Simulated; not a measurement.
Li2O

The calculation's input:

```
crystal:
  lattice:
    - [0.0, 2.3095, 2.3095]
    - [2.3095, 0.0, 2.3095]
    - [2.3095, 2.3095, 0.0]
  atoms:
    - { symbol: Li, position: [0.25, 0.25, 0.25] }
    - { symbol: Li, position: [0.75, 0.75, 0.75] }
    - { symbol: O, position: [-0.0487118424, 0.0487118424, -0.0487118424] }
basis:
  ecutwfc: 420
kpoints:
  mp_grid: { grid: [8, 8, 8] }
hamiltonian:
  xc: pbe
scf:
  occupations: { method: gaussian, width: 0.05 }
output:
  forces: true
  stress: true
  eigenvalues: true
  write_density: true
  write_potential: true
  elf: true
  volumetric_format: npy
```

Run with:

```sh
dft run input.yaml --threads 1 --pin off --max-ram 2560MiB --backend cpu --events-out ev --progress --plain --runs-dir out
```

Below, planes, directions and counts refer to the conventional cell (a = 3.27 Å, b = 3.27 Å, c = 4.62 Å, α = 90.00°, β = 90.00°, γ = 90.00°).

Space group I4mm; changed on purpose from its base cell (atom 3 (O) moved by (-0.225, +0.000) A along y and z); not relaxed (largest force 1.1 eV/Å); computed pressure about 3 GPa in this cell.

All numbers below come from an electronic-structure code, DFT PBE, scalar-relativistic, plane waves, PAW.

In a PAW calculation such maps are meaningful between the atoms, not at the nuclei.

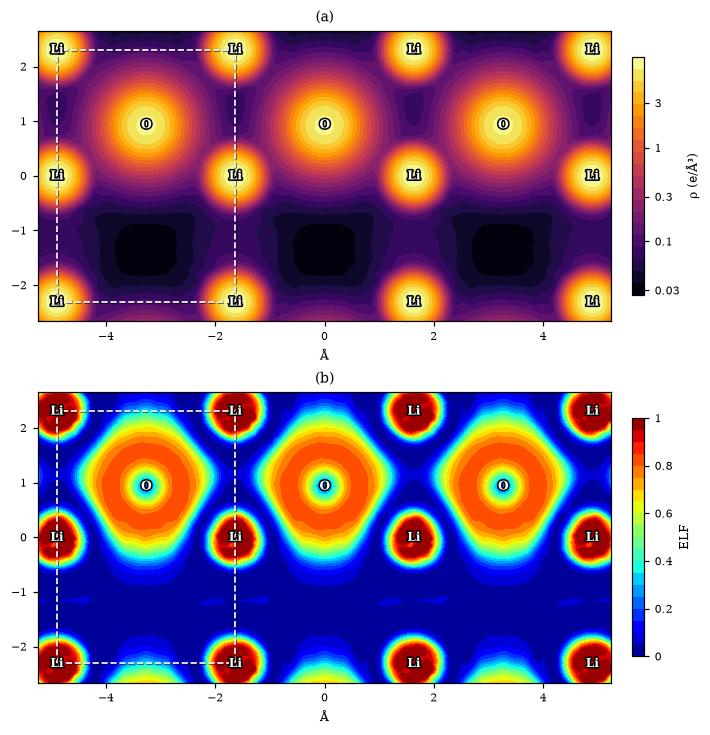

Figure 1. (a) valence charge density (pseudo); (b) electron localisation function on the (010) plane of the conventional cell.

Interpret the plot.

Atoms in the plane: Li and O.
Li–O (1.88 Å): the density is about 0.47 e/Å³ at the midpoint; the ELF peaks at about 0.80 in the valence shell of O, 0.6 Å from its nucleus, and falls to about 0.05 next to Li: a closed-shell, largely ionic contact.
Li–O (2.14 Å): ρ is about 0.27 e/Å³ halfway; the ELF peaks at about 0.85 in the valence shell of O, 0.7 Å from its nucleus, and falls to about 0 next to Li (a closed-shell, largely ionic contact).
Between the atoms the lowest density in this plane is 0.03 e/Å³.
The features right at Li lie inside the PAW spheres, where the map follows smoothed inner orbitals and isn't to be read closely.

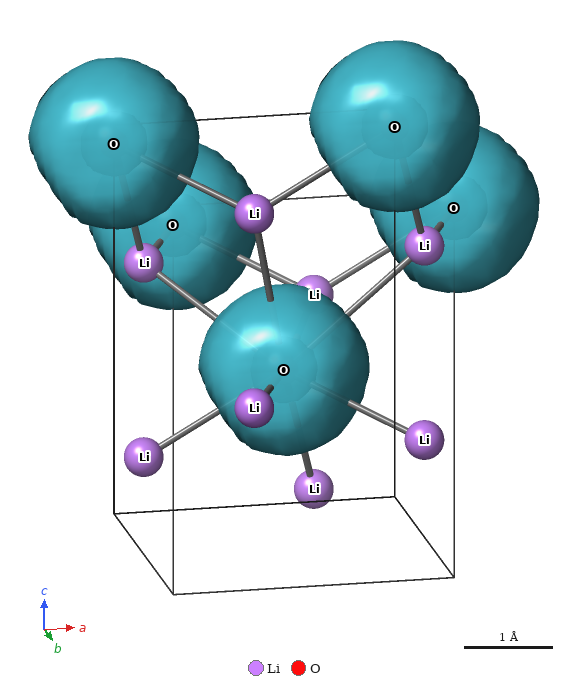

Figure 2. Isosurface of the electron localisation function at 0.7 (cyan), seen at an oblique angle. Only the valence region is drawn (cores and ρ < 0.01 e/Å³ removed). Sticks mark near contacts.

Describe the localisation domains.

The surface consists of two regions wrapped around O (the valence shell of each), counted in one cell of 6 atoms. Any copies at cell faces, edges or corners count once.

Metal or insulator at this level of theory?

It is gapped, with a Kohn–Sham gap of 4.9 eV at the computed k-points (the band edges may lie off the mesh, which would make the gap smaller).

Time and hardware: the PBE single point behind this (3 atoms in its input) took 2.3 s of wall time on one thread of Arm Neoverse V1, with a peak memory of 0.28 GiB. The host was shared, so the time is rough. The program was a development build.
